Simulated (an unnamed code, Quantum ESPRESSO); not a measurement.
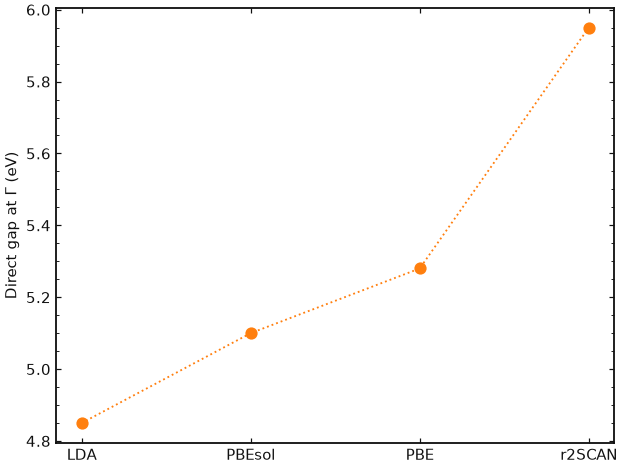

Direct gap at Γ, by several methods on one cell of CsCl-type KCl, space group Pm-3m (No. 221), 2 atoms in the cell; cubic a = 3.761 Å. All runs are without spin-orbit coupling and carry no moments. The smallest gap is indirect or lies off these points.

How do the methods rank at Γ?

Answer. From low to high: LDA 4.85, PBEsol 5.10, PBE 5.28, r2SCAN 5.95 eV.

| method | program | Γ (eV) |
| --- | --- | --- |
| LDA | unnamed-code LAPW | 4.85 |
| PBEsol | unnamed-code LAPW | 5.10 |
| PBE | unnamed-code LAPW | 5.28 |
| r2SCAN | Quantum ESPRESSO | 5.95 |

Settings. LDA: all-electron LAPW, 7×7×7 k mesh, Fermi-Dirac smearing of 0.05 eV (unnamed code). PBEsol: all-electron LAPW, 7×7×7 k mesh, Fermi-Dirac smearing of 0.05 eV (unnamed code). PBE: all-electron LAPW, 7×7×7 k mesh, Fermi-Dirac smearing of 0.05 eV (unnamed code). r2SCAN: SG15 PBE 1.2, 5×5×5 k mesh, 952 eV cutoff, Fermi-Dirac smearing of 0.05 eV (Quantum ESPRESSO).

Runs that lie over 0.07 eV from the median of the programs for their method weren't drawn. The runs come from different programs and meshes, which adds differences of its own. LDA, GGA and most meta-GGA functionals understate gaps. The usual form of KCl is rocksalt. r2SCAN: the potentials were made for another functional. r2SCAN: this potential file gives levels or pressures that part from those of other sets. Over all k points computed the smallest gap is 4.65 eV in LDA, 4.90 eV in PBEsol, 5.09 eV in PBE and 5.78 eV in r2SCAN, and a mesh with an odd division can miss a smaller one.

Wall times with 2 atoms in the input: LDA single point in the unnamed code, 1.2 s on one thread; PBE single point in the unnamed code, 3.1 s on one thread; PBEsol single point in the unnamed code, 5.3 s on one thread. They ran on various AMD EPYC, Arm Neoverse and Intel Xeon processors. The times give a sense of scale, and aren't a controlled comparison. The hosts were shared, so the times are rough. The unnamed code was a development build. Quantum ESPRESSO was version 7.5.
